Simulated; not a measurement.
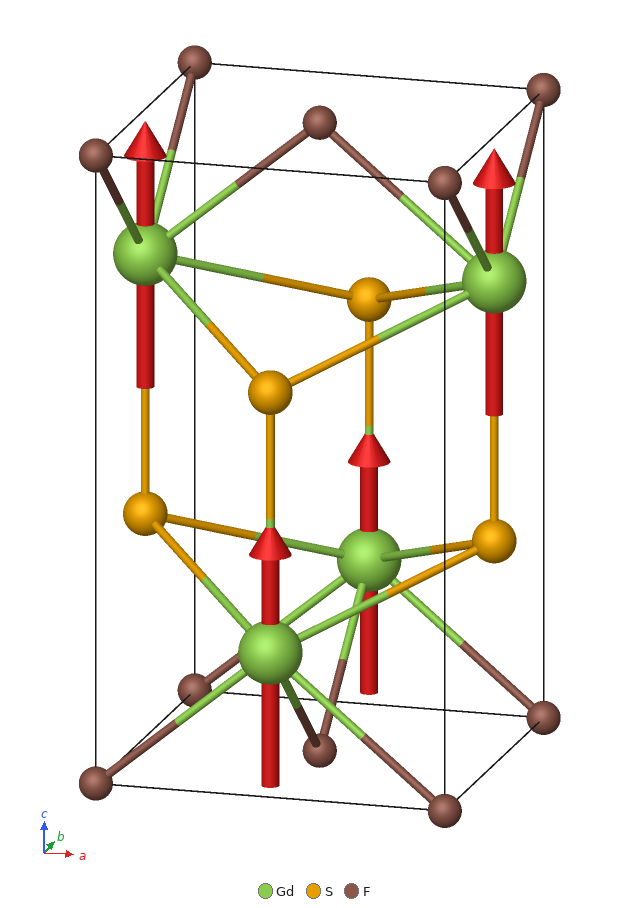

View slightly off an axis, drawn as a ball-and-stick model. Atoms at the boundary of the simulation cell (the box) are drawn once for each face, edge or corner they touch. Arrows are the site magnetic moments above 0.25 μB (those induced on non-metal atoms are left out); longer means larger, in their computed directions (spin part only); red points roughly along the largest moment (counted as +), blue roughly against it and purple across it.

This is the state reached for GdSF. Results below were computed with DFT PBE, spin-orbit coupling, plane waves, PAW; the settings were a kinetic-energy cutoff of 420 eV, k-point mesh 6×6×4, Gaussian smearing of 0.05 eV, spinor wavefunctions.

**What do the arrows say about the order?**

Ferromagnetic (within this cell). Site moments: 2 Gd +6.6 μB. The net spin moment of the whole cell is 13.9 μB, including what lies between the atoms and on sites without an arrow.

Source of the structure: a structure as deposited in the Crystallography Open Database. The cell was then strained or its atoms displaced on purpose. An electronic-structure calculation with the program was run on it.

The PBE single point with spin-orbit coupling behind this (6 atoms in its input) took 3.2 min of wall time on 4 threads of Arm Neoverse V1, with a peak memory of 1.4 GiB. Launch command: `dft run input.yaml --threads 4 --pin off --max-ram 8192MiB --backend cpu --events-out ev --progress --plain --runs-dir out`. The host was shared with other jobs. The program was a development build.
